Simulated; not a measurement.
**InPd3: densities and their changes**

Space group I4/mmm; the calculation finds a residual pressure of about 4 GPa at this fixed cell. The cell comes from a database of computed structures, not from a measurement.

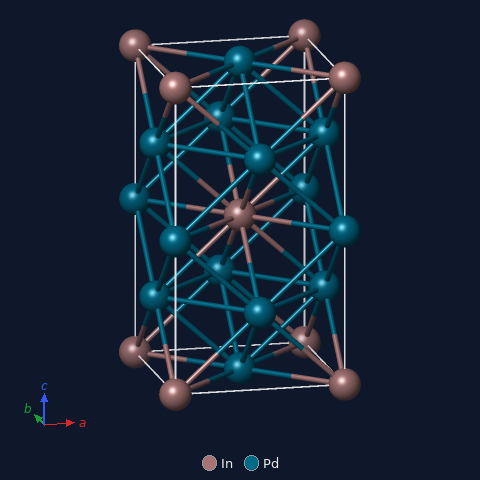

The conventional cell.

```xyz
8
Lattice="4.1323 0.0000 0.0000 0.0000 4.1323 0.0000 0.0000 0.0000 7.5190" Properties=species:S:1:pos:R:3 pbc="T T T"
In    0.0000    0.0000    0.0000
In    2.0662    2.0662    3.7595
Pd    0.0000    2.0662    1.8797
Pd    2.0662    0.0000    5.6392
Pd    2.0662    0.0000    1.8797
Pd    0.0000    2.0662    5.6392
Pd    0.0000    0.0000    3.7595
Pd    2.0662    2.0662    0.0000
```

Level of theory: DFT PBE, scalar-relativistic, plane waves, PAW.

Core electrons are frozen (PAW), so the maps are meaningful between the atoms, not at the nuclei.

### 1. Bonding charge

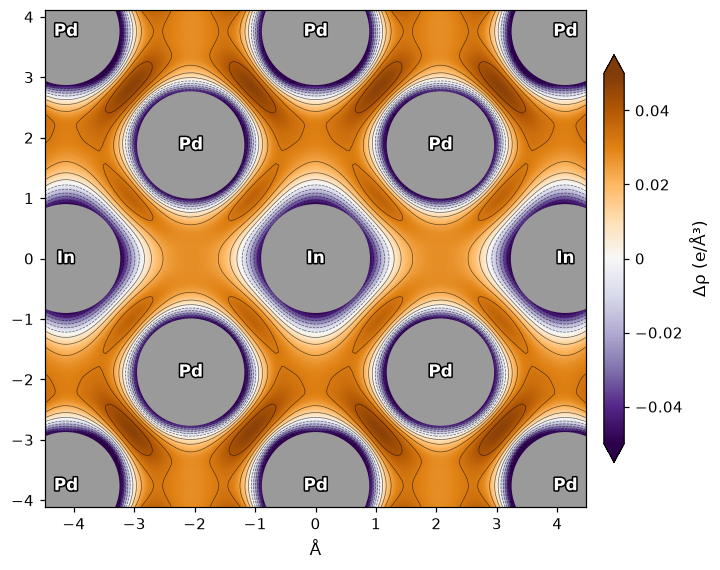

Deformation density (self-consistent density less superposed neutral spherical atoms): a map on the (010) plane of the conventional cell, with grey discs over the atomic cores. Cores are masked to 0.9 Å (In) and 0.9 Å (Pd).

Where does charge go when the atoms form this crystal?

In–Pd (2.79 Å): Δρ is +0.04 e/Å³ at the midpoint.
Pd–Pd (2.79 Å): Δρ is +0.05 e/Å³ at the midpoint.
Over the whole cell, outside the masked cores, the largest gain, 0.05 e/Å³, lies 1.6 Å from a palladium nucleus and 2.1 Å from an indium one, and the largest loss lies at the edge of the masked core of Pd.
In all about 0.34 e an atom is rearranged against the free atoms.

### 2. States by energy

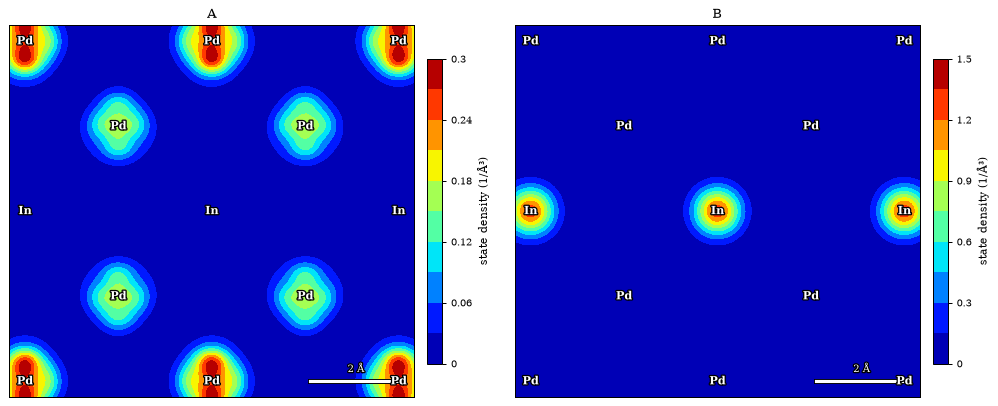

InPd3: densities of the states in two energy windows, on the (100) plane of the conventional cell.

The windows, about the Fermi level, are −14.23 to −14.03 eV and −1.2 to 0.0 eV. Which panel shows which?

Panel A: −1.2 to 0.0 eV, the filled states just under the Fermi level, mainly Pd 4d (90 %).
Panel B: −14.23 to −14.03 eV, a separate group of bands (semicore or deep states), mainly In 4d (over 95 %).
The characters are Löwdin shares on a minimal set of atomic orbitals.

### 3. Taking out a sublattice

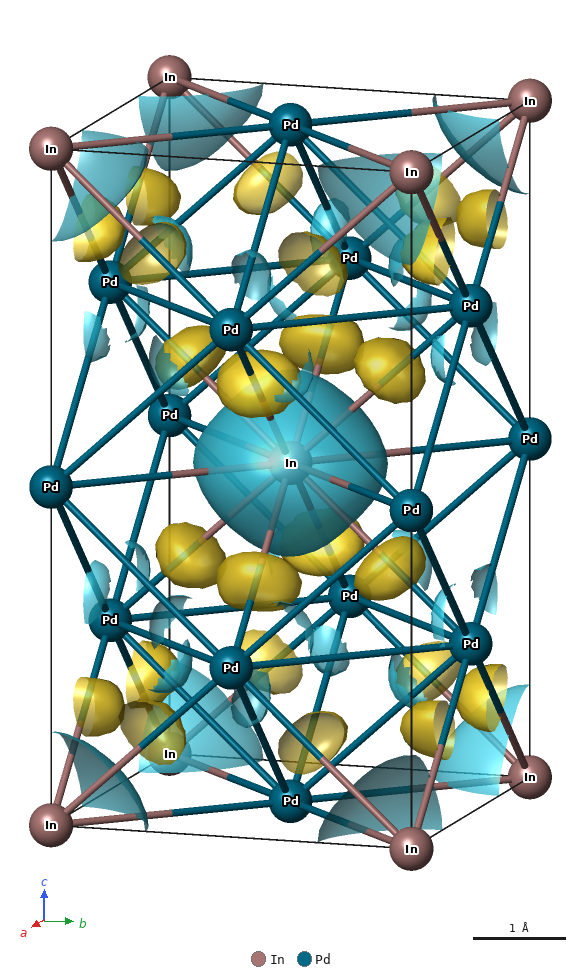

*Density of the crystal less the densities of its In sublattice and of the rest (Pd), each computed alone with the atoms in place (the rest without spin, the In sublattice without): yellow surfaces at +0.03 and cyan ones at −0.03 e/Å³, in the conventional cell seen slightly off an axis (the regions close to the nuclei are left out). Cores are masked to 0.9 Å (In) and 0.9 Å (Pd).*

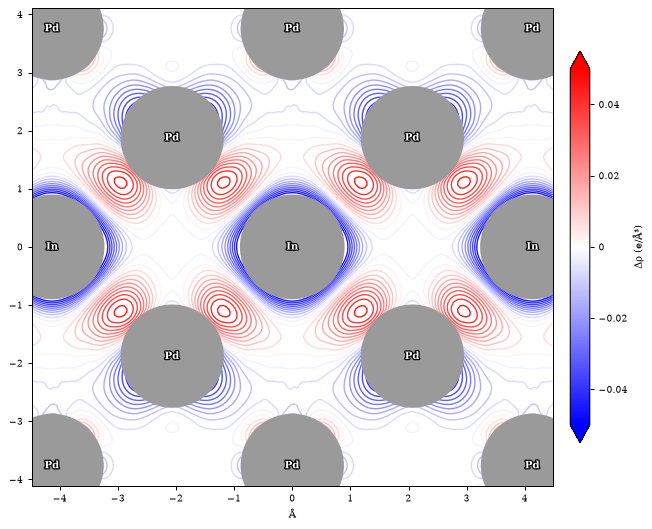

The same field as a map on the (010) plane of the conventional cell, with grey discs over the atomic cores.

What does the difference density show?

Over the whole cell, outside the masked cores, the largest gain, 0.05 e/Å³, lies 1.2 Å from a palladium nucleus and 1.6 Å from an indium one, and the largest loss lies at the edge of the masked core of In. About 0.5 e is rearranged for each In atom. By Bader's partition In carries +0.79 e, so it gives electrons to the rest. Among metals such charges hang on how the charge between the atoms is shared out.

What is E(crystal) − E(In sublattice) − E(rest) for each In atom?

E(crystal) − E(In sublattice) − E(rest) is −4.4 eV for each In atom (negative: bound). The references are the frozen sublattices, not the elements, so this isn't a formation energy. A moment in a sublattice run without spin would make it less negative.

### 4. Change of volume

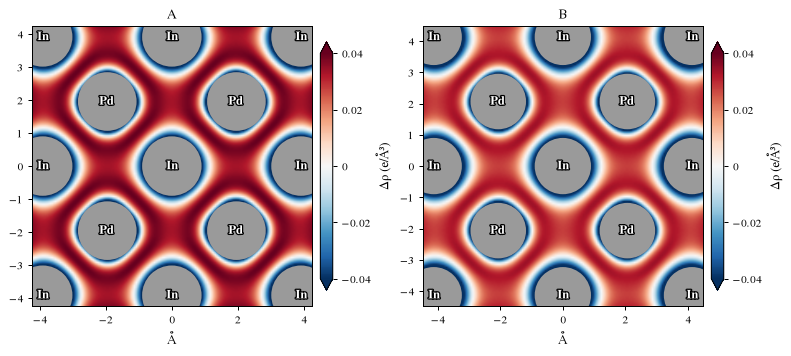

InPd3: deformation density on the (001) plane of the conventional cell at two volumes, with the same fractional coordinates and one colour scale. Grey discs cover the cores.

Which panel is the larger cell, by how much, and what changes?

B is the larger cell: A has 85 % of the volume of B.
- The pressure is 4 GPa in B and 45 GPa in A.
- The rearranged charge is 0.34 e an atom in B and 0.33 e in A.

### 5. Putting it together

The two pressures give a mean stiffness −ΔP/Δln V of about 250 GPa over this range, with the atoms held at their fractional positions.

Run times: 51 s (base cell), 25 s (state densities), 29 s (the rest), 11 s (sublattice In) and 49 s (scaled cell), on 1 thread of Arm Neoverse V2, with other jobs on the host.
